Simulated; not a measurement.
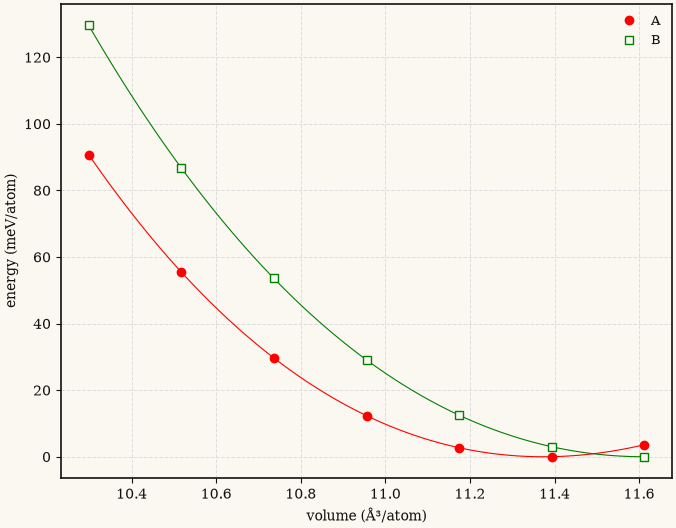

The figure compares two calculations of the energy against volume, each curve from its own zero. The first is for HfO₂, space group Pca2_1 (No. 29).

The cell holds 12 atoms.

Computed with an electronic-structure code: plane-wave DFT, no spin polarisation; energies at scaled volumes of the given cell, shape and fractions fixed, counted from the fit's minimum, third-order Birch-Murnaghan fit. Level: RPBE.

```tsv
setting	value
k mesh	5×6×5
occupations	Fermi–Dirac
smearing width	0.05 eV
potentials	built-in PAW
wave cutoff	420 eV
density cutoff	1680 eV
```

In the second, the level changes from RPBE to PBE.

### Which of A and B is the second calculation, and what did the change do?

A. The equilibrium volume falls from 11.61 to 11.37 Å³/atom (−2.1 %) and the bulk modulus rises from 227 to 241 GPa (+6.2 %).

For RPBE, limits of the calculation: the fit and the printed pressures may not fully agree, or the minimum may lie near the end of the range; the functional was run on potentials made for another functional; the atomic fractions, and in a volume scan the shape, are frozen while scaling, which makes layered, chain and framework solids too stiff.

For PBE, limits of the calculation: the atomic fractions, and in a volume scan the shape, are frozen while scaling, which makes layered, chain and framework solids too stiff.

V0 and the bulk modulus come from third-order Birch–Murnaghan fits.

Wall-clock times with 12 atoms in the input: PBE single point (7 runs), 20 to 28 s each; RPBE single point (7 runs), 21 to 32 s each; PBE equation of state, 2.5 min; RPBE equation of state, 2.7 min. They ran on 2 threads of Arm Neoverse V2. This isn't a like-for-like benchmark. The hosts were shared, so the times are rough. The program was a development build.
